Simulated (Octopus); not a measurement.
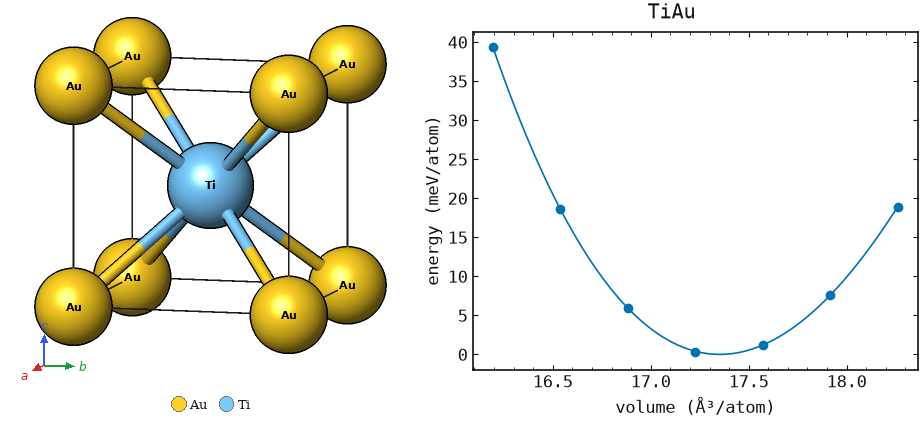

The figure shows the energy against volume for TiAu, space group Pm-3m (No. 221). The conventional cell is drawn beside the plot.

Starting cell:
```yaml
crystal:
  lattice:
    - [3.25400, 0.00000, 0.00000]
    - [0.00000, 3.25400, 0.00000]
    - [0.00000, 0.00000, 3.25400]
  atoms:
    - { symbol: Au, position: [0.00000, 0.00000, 0.00000] }
    - { symbol: Ti, position: [0.50000, 0.50000, 0.50000] }
```

Calculation (Octopus 16.4): DFT on a real-space grid with pseudopotentials, no spin polarisation; energies at scaled volumes of the given cell, shape and fractions fixed, counted from the fit's minimum, third-order Birch-Murnaghan fit. Level: PBE.

- k mesh: 8×8×8
- occupations: Fermi–Dirac
- smearing width: 0.05 eV
- potentials: pseudodojo_pbe
- program settings: grid points 28,28,28

This calculation gives: equilibrium volume 17.35 Å³/atom and bulk modulus 142 GPa.

Now Au is replaced by Rh on all its sites, which gives TiRh in the same structure. The second calculation uses k mesh 9×9×9. How do these quantities change?

The equilibrium volume falls from 17.35 to 15.06 Å³/atom (−13 %) and the bulk modulus rises from 142 to 189 GPa (+33 %).

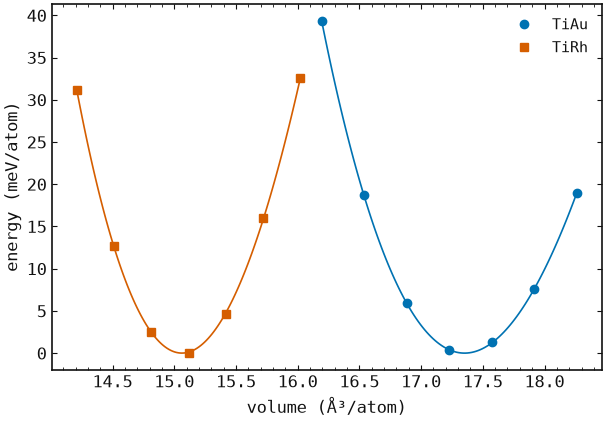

The two results together.

For TiAu, limits of the calculation: spin-orbit coupling left out, heavy elements.

V0 and the bulk modulus come from third-order Birch–Murnaghan fits.

Run times: 16 timed runs behind this (PBE equation of state; inputs of 2 atoms) needed 4.2 to 35 min of wall time each (median 4.9 min), on one thread of Arm Neoverse V1 or Arm Neoverse V2. The hosts were shared, so the times are rough.
